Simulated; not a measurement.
System: ScCrC$_{2}$.

Space group Pmmn; computed without spin polarisation. The cell comes from a database of computed structures, not from a measurement.

```xyz
16
Lattice="3.2463 0.0000 0.0000 0.0000 9.0373 0.0000 0.0000 0.0000 5.6609" Properties=species:S:1:pos:R:3 pbc="T T T"
Sc    0.0000    6.7864    4.2337
Sc    0.0000    2.2508    4.2337
Sc    1.6232    6.7694    1.4273
Sc    1.6232    2.2678    1.4273
Cr    0.0000    4.5186    0.4422
Cr    1.6232    0.0000    5.2188
Cr    0.0000    0.0000    2.3122
Cr    1.6232    4.5186    3.3488
C     0.0000    3.7656    2.3488
C     0.0000    5.2717    2.3488
C     1.6232    0.7531    3.3121
C     1.6232    8.2842    3.3121
C     0.0000    8.2643    0.4639
C     0.0000    0.7730    0.4639
C     1.6232    5.2916    5.1970
C     1.6232    3.7457    5.1970
```

All numbers below come from an electronic-structure code, DFT PBE, scalar-relativistic, plane waves, PAW.

Which states lie at the band edges, or at the Fermi level if it is a metal?

The calculation finds no gap at the Fermi level.
The states at the Fermi level: Cr 3d (65 %), Sc 3d (25 %) and C 2p (10 %) by Löwdin projection on a minimal orbital set; in space Cr about 60 %, C about 20 % and Sc about 20 %.

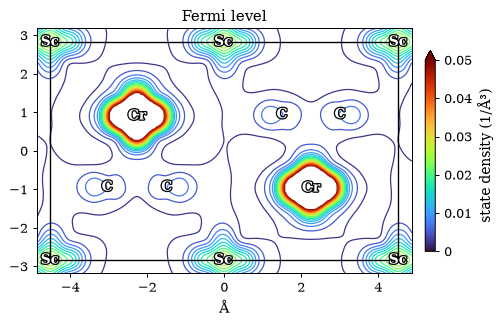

Computed densities of these states (window −0.25 to +0.25 eV about the Fermi level) on the (100) plane of the conventional cell.

In a PAW calculation such maps are meaningful between the atoms, not at the nuclei.

The run took 49 s on 4 threads of Arm Neoverse N1, with other jobs on the host, peak memory 1.1 GiB.
